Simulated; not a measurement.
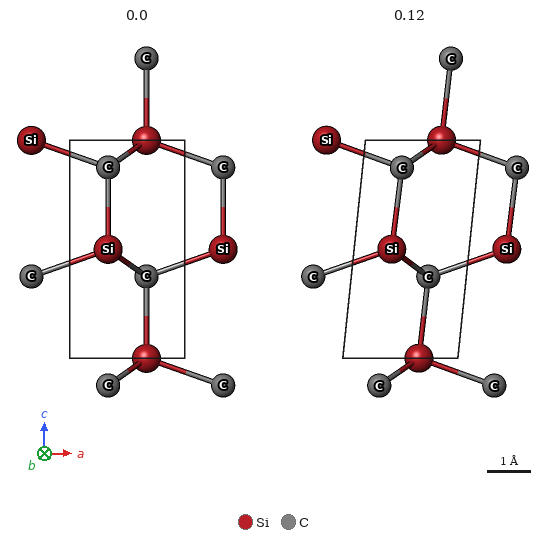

A crystal of SiC (set up in P6_3mc), under shear of c along a (cell held, atoms relaxed), with energies (extrapolated to zero smearing) counted from the relaxed crystal, which is the row at zero. The picture shows the first and the last member. The picture is a ball-and-stick view of the cell of the calculation, seen along the b axis.

Computed with an electronic-structure code: DFT PBE, scalar-relativistic, plane waves, PAW. (plane-wave cutoff 420 eV; k-point mesh 12 × 12 × 6; occupations gaussian; smearing width 0.02 eV; no spin polarisation; atoms relaxed in a fixed cell; force threshold 0.008 eV/Å)

```csv
strain,energy (meV/atom),a (Å),c (Å),band gap (eV)
0.0,0.00,3.092,5.074,2.31
0.02,1.97,3.092,5.075,2.27
0.04,?,?,?,?
0.06,17.71,3.092,5.083,2.14
0.08,31.34,3.092,5.091,2.07
0.12,69.57,3.092,5.111,1.97
```

One row is withheld. What does the calculation give there?

A parabola through three neighbouring rows (0.0, 0.02, 0.06) gives, with Lagrange weights, (−0.3333)(0.00) + (1.0000)(1.97) + (0.3333)(17.71) = 7.87 meV/atom. The calculation gives 7.89 meV/atom (a = 3.092 Å, c = 5.078 Å). The estimate is 0.02 meV/atom too low. For the gap a parabola through the rows 0.0, 0.02, 0.06 gives 2.21 eV, and the calculation 2.20 eV (semilocal gaps, lower than measured ones as a rule). From the first member to the last: C–Si 1.893 → 1.935 Å, C–Si 1.893 → 1.867 Å, C–Si 1.907 → 1.917 Å.

The whole series:

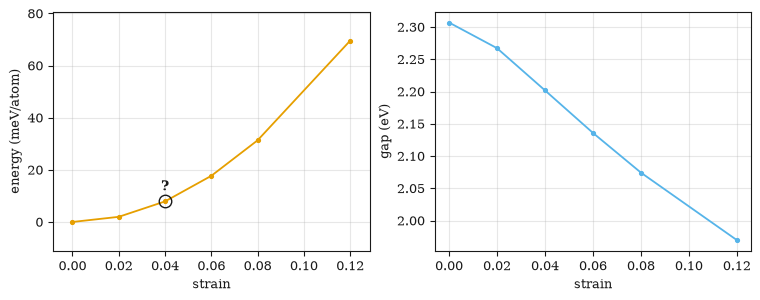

Wall-clock times with 4 atoms in the input, where recorded: PBE single point, 3 s; PBE relaxation (5 runs), 35 to 42 s each. They ran on one thread of Arm Neoverse V2. Launch command: `dft run input.yaml --threads 1 --pin off --max-ram 2560MiB --backend cpu --events-out ev --progress --plain --runs-dir out`. Each time covers all that its run computed. The hosts were shared with other jobs. The program was a development build.
